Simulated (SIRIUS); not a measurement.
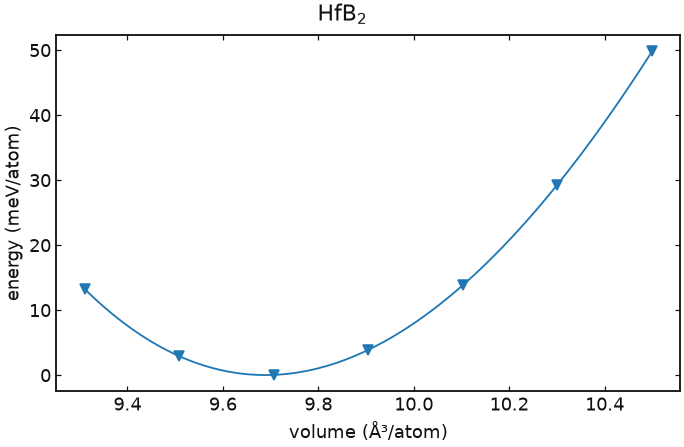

The picture above shows the energy against volume for HfB₂, space group P6/mmm (No. 191).

The given structure:
```xyz
3
Lattice="3.1400 0.0000 0.0000 -1.5700 2.7193 0.0000 0.0000 0.0000 3.4800" Properties=species:S:1:pos:R:3 pbc="T T T"
Hf    0.0000    0.0000    0.0000
B     1.5700    0.9064    1.7400
B     0.0000    1.8129    1.7400
```

Method: plane-wave DFT, no spin polarisation; energies at scaled volumes of the given cell, shape and fractions fixed, counted from the fit's minimum, third-order Birch-Murnaghan fit (SIRIUS 7.10.0). Level: LDA.

- k mesh: 5×5×4
- occupations: Fermi–Dirac
- smearing width: 0.05 eV
- potentials: dojo sr pbe 0.4.1 standard
- wave cutoff: 1054 eV
- density cutoff: 4214 eV

From this curve and the settings, what does the calculation give for the pressure at the same points?

The pressure falls from 11.52 GPa at volume 9.31 Å³/atom to −18.48 GPa at 10.50 Å³/atom, and changes sign near 9.69 Å³/atom.

| volume (Å³/atom) | pressure (GPa) |
| --- | --- |
| 9.31 | 11.52 |
| 9.51 | 5.20 |
| 9.71 | −0.53 |
| 9.90 | −5.70 |
| 10.10 | −10.39 |
| 10.30 | −14.63 |
| 10.50 | −18.48 |

Note: coarse k mesh; the atomic fractions, and in a volume scan the shape, are frozen while scaling, which makes layered, chain and framework solids too stiff.

The SIRIUS run behind this (3 atoms in its input) took 99 s of wall time on one thread of Arm Neoverse V1. The host was shared with other jobs.
